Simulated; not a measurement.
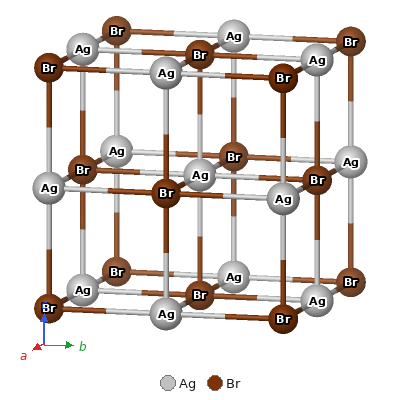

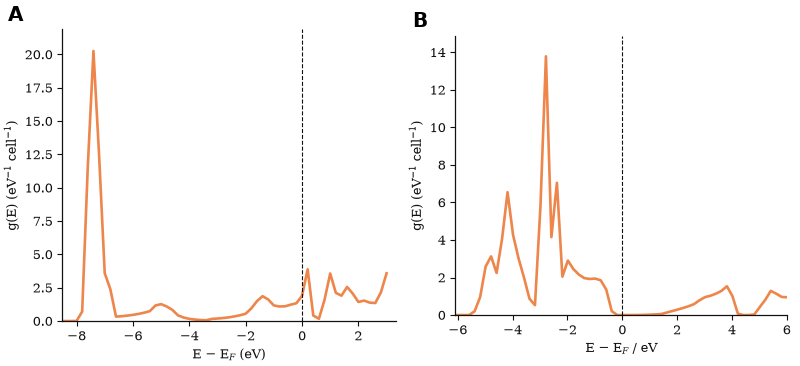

The first picture shows a structure, the second two computed total densities of states of different materials (energies from the Fermi level, put mid-gap where there is a gap). The structure was calculated with DFT, PBE, PAW with the program's default frozen-core files, scalar-relativistic, no spin polarisation.

### Which plot belongs to the structure shown?

B. The structure is AgBr, space group Fm-3m, 2 atoms in the cell, and the calculation gives a gap of 0.7 eV. The other plot: A is YHg, space group Pm-3m (No. 221), 2 atoms in the cell (LDA, metal).

Run times: of two timed runs behind this, the shorter took 8.2 s of wall time and the longer 13 s, on one thread of Intel Xeon 6975P-C (Granite Rapids) or Intel Xeon Platinum 8488C (Sapphire Rapids). Shared hosts; development build.
